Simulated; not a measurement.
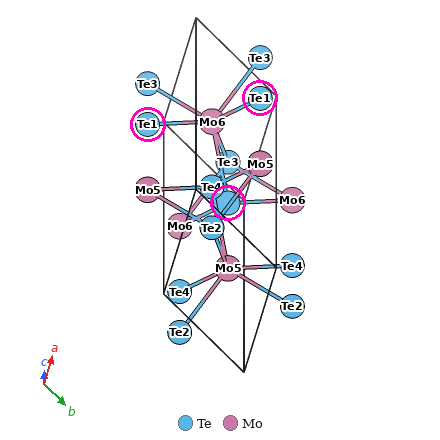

The system is Te₂Mo (P6_3/mmc, No. 194; 6 atoms in the cell); the picture shows the reference structure. Atom Te1 is moved over a plane while all other atoms and the cell stay fixed (its periodic images move with it) (x along [1 0 0], y along [1 2 0], z along [0 0 1] of the conventional cell). First axis: shift of Te1 along y. Second axis: shift of Te1 along z. The grid has 5 × 5 points. At 6 points there is no value. Energies are in eV per cell, from the lowest grid point. Theory: DFT PBE, scalar-relativistic, plane waves, PAW. Settings: cutoff 420 eV, k-mesh 12×12×2 in the order of the run's cell vectors, gaussian smearing 0.05 eV, no spin polarisation.

Its coordinates:

```
CELL_PARAMETERS angstrom
3.55707 0.00000 0.00000
-1.77853 3.08051 0.00000
0.00000 0.00000 15.20472
ATOMIC_POSITIONS crystal
Te 0.33333 0.66667 0.63109
Te 0.66667 0.33333 0.13109
Te 0.33333 0.66667 0.86891
Te 0.66667 0.33333 0.36891
Mo 0.33333 0.66667 0.25000
Mo 0.66667 0.33333 0.75000
```

Range: shift of Te1 along y from −0.30 to 0.30 Å; shift of Te1 along z from −0.30 to 0.30 Å.

Question: What will the energy surface look like?

Answer: The lowest grid point is at shift of Te1 along y = 0.00 Å, shift of Te1 along z = 0.00 Å. The highest grid point, shift of Te1 along y = 0.30 Å, shift of Te1 along z = 0.30 Å, lies 1.34 eV above the lowest.

```
shift of Te1 along z ↓, shift of Te1 along y →  −0.30  −0.15  0.00  0.15  0.30
                                          0.30   1.13   0.79  0.67  0.82  1.34
                                          0.15   0.49      –  0.15     –     –
                                          0.00   0.25   0.07  0.00  0.08  0.33
                                         −0.15   0.29      –  0.12     –     –
                                         −0.30   0.53   0.44  0.40  0.44  0.55
```

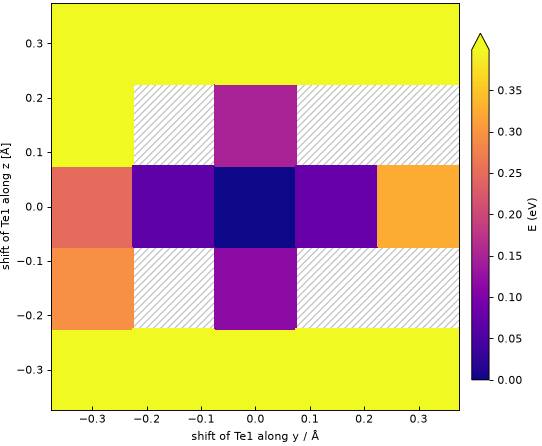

In the figure: one coloured cell a grid point, one colour for all values above the top of the scale, hatched blanks where no value was computed.
